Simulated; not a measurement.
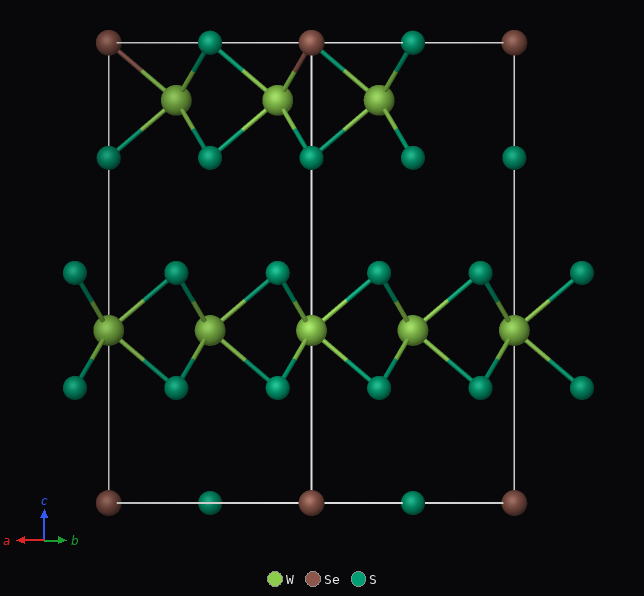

Drawn in the ball-and-stick manner and seen along [110]. Atoms at the boundary of the cell (the run's own, in a reduced setting) (the box) are drawn once for each face, edge or corner they touch. Some atoms of the next cells are drawn as well.

Size of the cell: a = 6.36 Å, b = 8.41 Å, c = 12.50 Å, α = 90.00°, β = 90.00°, γ = 100.89°.

Bonds shown: S–W up to 3.04 Å, Se–W up to 3.04 Å (cut-off distances).

The composition is W₁₂SeS₂₃.

**To which atoms is each S bonded?**

Each S has three W in a trigonal pyramidal arrangement at about 2.4 Å.

**In how many dimensions do the bonds extend?**

The contacts within bonding distance build WS2 and W6SeS11 layers parallel to (001).

Its origin is a structure as deposited in the Crystallography Open Database, repeated into a supercell with a point defect put in. Earlier steps of the study, as a rule a relaxation of our own, may have changed the cell and positions, so they can lie some per cent off the listed ones. The program was used for an electronic-structure calculation on it.

At this level of theory the run's own cell isn't at rest (forces up to 3.4 eV/Å), so its distances can differ from those at equilibrium, the more so the softer the solid.

Cost: a run of the calculation behind this (36 atoms in its input) took 94 s on 4 threads of Arm Neoverse V1, with a peak memory of 3.2 GiB. Command: `dft run input.yaml --threads 4 --pin off --max-ram 8192MiB --backend cpu --events-out ev --progress --plain --runs-dir out`. The host was shared, and the program was a development build.
